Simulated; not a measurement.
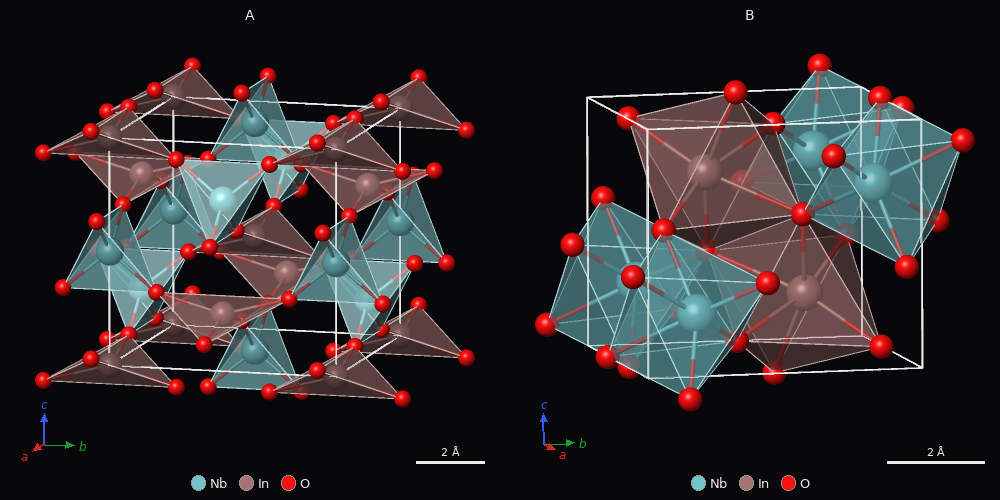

Two structures of NbInO$_{4}$, each relaxed to rest (conventional cells in solid outline, small ones repeated, not to one scale). Method: DFT PBE, scalar-relativistic, plane waves, PAW, without spin polarisation.

Question: Which two forms are compared?

Answer: A: 24 atoms a cell on a body-centred tetragonal lattice, I4_1/amd. B: 12 atoms a cell on a primitive monoclinic lattice, P2/c.

Question: Which structure is more stable?

Answer: B is lower, by 163 meV/atom at this level of theory (energies at zero smearing). Volumes: A 14.0, B 12.5 Å³/atom.

One or both may be structure types tried for this composition rather than known phases.

Cost: of two timed runs behind this (PBE cell relaxation), the shorter took 1.9 min of wall time and the longer 4.2 min, on one thread of Intel Xeon at 2.5 GHz (Skylake/Cascade Lake). Shared hosts; development build.
